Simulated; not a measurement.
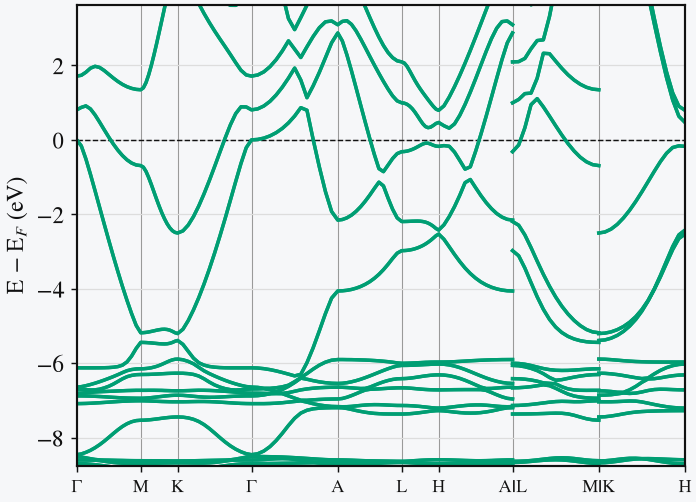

Band structure. Energies are counted from the Fermi level.

Which of these calculations gave it?
A. Br, space group Cmce, 4 atoms in the primitive cell (a = 4.09 Å, b = 4.09 Å, c = 8.70 Å, α = 90.00°, β = 90.00°, γ = 69.26°); r2SCAN
B. TaNi$_{3}$, space group I4/mmm, 4 atoms in the primitive cell (a = 3.627 Å, c = 7.455 Å (tetragonal axes)); PBEsol+SOC
C. CrPdO$_{2}$, space group R-3m (No. 166), 4 atoms in the primitive cell (a = 2.944 Å, c = 18.058 Å (hexagonal axes)); PBEsol+SOC
D. AlB2-type NaHg$_{2}$, space group P6/mmm (No. 191), 3 atoms in the cell (a = 5.029 Å, c = 3.230 Å (hexagonal axes)); r2SCAN+SOC

D. A metal: 4 spinor bands cross the Fermi level along this path (the two partners of a degenerate pair count as two). At M the nearest levels lie 0.69 eV below and 1.34 eV above the Fermi level. A hexagonal (primitive) lattice: the path Γ–M–K–Γ–A–L–H–A|L–M|K–H runs through the special points of its Brillouin zone.

r2SCAN, built-in PAW, spin-orbit coupling, no magnetisation, 5×5×6 k mesh, 500 eV cutoff, Fermi-Dirac smearing of 0.05 eV.

The PAW data sets were made with another functional. The k mesh is thin for a metal, so its Fermi level is uncertain.

Wall time of the runs: r2SCAN band structure (4 atoms), 9.4 s; r2SCAN band structure with spin-orbit coupling (3 atoms), 89 s; PBEsol band structure with spin-orbit coupling (2 runs, 4 atoms), 41 s to 5.5 min each. They ran on 2 threads of various Arm Neoverse and Intel Xeon processors. This isn't a like-for-like benchmark. The hosts were shared, and the program was a development build.
